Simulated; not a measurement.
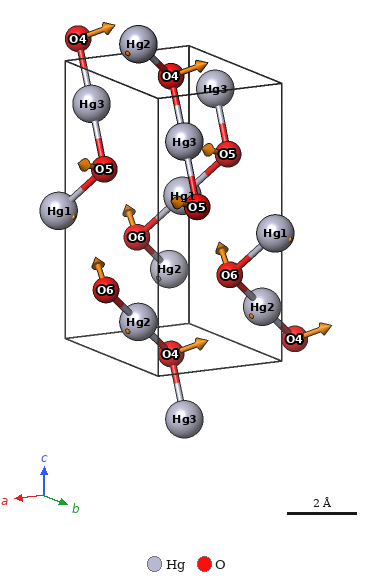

Normal modes of crystalline HgO at 0.98 times its rest volume, space group P3₁21 (No. 152), at the zone centre. The optical levels lie at 31, 46 (×2), 64, 100 (×2), 122, 162 (×2), 397, 448 (×2), 567, 582 (×2) cm⁻¹. One mode is drawn. The orange arrows are the displacements of the atoms (eigenvector over the root of the mass), of arbitrary overall length and sign. The picture is a ball-and-stick view of the cell of the calculation, seen from a free direction.

The calculation used an electronic-structure code, DFT PBE, scalar-relativistic, plane waves, PAW. Set-up: plane-wave cutoff 420 eV; k-point mesh 9 × 9 × 4; occupations fixed; no spin polarisation.

Frequencies are those without the non-analytic (LO–TO) term.

> To which level does it belong?

The level at 122 cm⁻¹. This is the A₂ mode, optical level 5 of 10, counted from below, infrared-active by symmetry. The Hg–O bond lengths don't change to first order, so for these it is a bending, tilting or sliding motion; the kinetic energy is shared as O 86 %, Hg 14 %. Its infrared intensity is 1.5 (D/Å)²/amu.

The PBE phonon run behind this needed 8.9 min of wall time on 2 threads (processor not recorded). The program was a development build.
